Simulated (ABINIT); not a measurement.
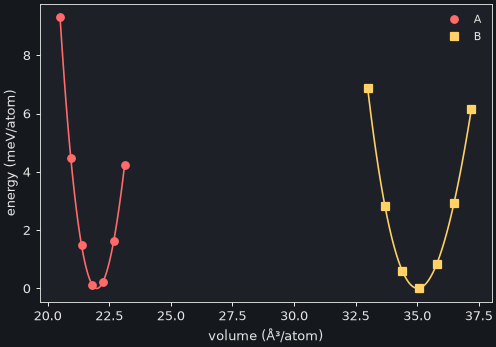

The figure compares two calculations of the energy against volume, each curve from its own zero. The first is for NaCl, space group Fm-3m (No. 225).

The cell holds 2 atoms.

Computed with ABINIT 10.8.3: plane-wave DFT, no spin polarisation; energies at scaled volumes of the given cell, shape and fractions fixed, counted from the fit's minimum, third-order Birch-Murnaghan fit. Level: PBEsol.

- k mesh: 8×8×8
- occupations: Fermi–Dirac
- smearing width: 0.05 eV
- potentials: PseudoDojo NC SR PBEsol v0.4.1 standard
- wave cutoff: 1197 eV

In the second, Na is replaced by Rb on all its sites, which gives RbCl in the same structure. The second calculation uses wave cutoff 789.1302 eV and k mesh 7×7×7.

Question: Which of A and B is the second calculation, and what did the change do?

Answer: B. The equilibrium volume rises from 22.00 to 35.02 Å³/atom (+59 %) and the bulk modulus falls from 25.8 to 16.5 GPa (−36 %).

For both, limits of the calculation: pressures at fixed basis lie under the slope of the energies.

V0 and the bulk modulus come from third-order Birch–Murnaghan fits.

Run times: of two timed runs behind this (PBEsol equation of state; inputs of 2 atoms), the shorter took 50 s of wall time and the longer 79 s, on 4 MPI ranks of Intel Xeon 6975P-C (Granite Rapids) or Intel Xeon Platinum 8488C (Sapphire Rapids). Launch command: `mpirun --bind-to none -np 4 abinit run.abi > log 2>&1`. The hosts were shared, so the times are rough.
